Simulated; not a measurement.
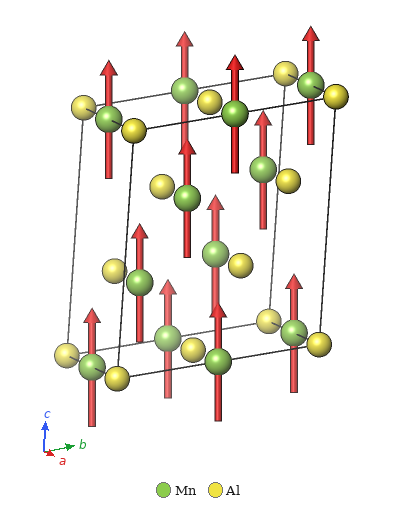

Shown here is a spheres-only view of the crystal, taken slightly off an axis. The outline marks the simulation cell. Arrows are the site magnetic moments above 0.25 μB; longer means larger, and red and blue are up and down (without spin-orbit coupling the axis itself is arbitrary).

This is the state reached for MnAl. Theory: DFT PBEsol, scalar-relativistic, plane waves, PAW. Numerical settings: an energy cutoff of 420 eV, k-point mesh 8×8×6, Gaussian smearing of 0.1 eV, collinear spins.

Name the magnetic order and give the moments.

Answer. Ferromagnetic (within this cell). Site moments: 6 Mn +1.8 μB. The net spin moment of the whole cell is 11.1 μB, including what lies between the atoms and on sites without an arrow.

The structure was taken from a structure listed in the Materials Project, with elements exchanged, so it need not be a known form of the compound. Relaxation method: DFT PBEsol, scalar-relativistic, plane waves, PAW.

Cost: the PBEsol cell relaxation behind this (12 atoms in its input) needed 96 s of wall time on 2 threads of Intel Xeon 6975P-C (Granite Rapids), with a peak memory of 1.8 GiB. The host was shared with other jobs. The program was a development build.
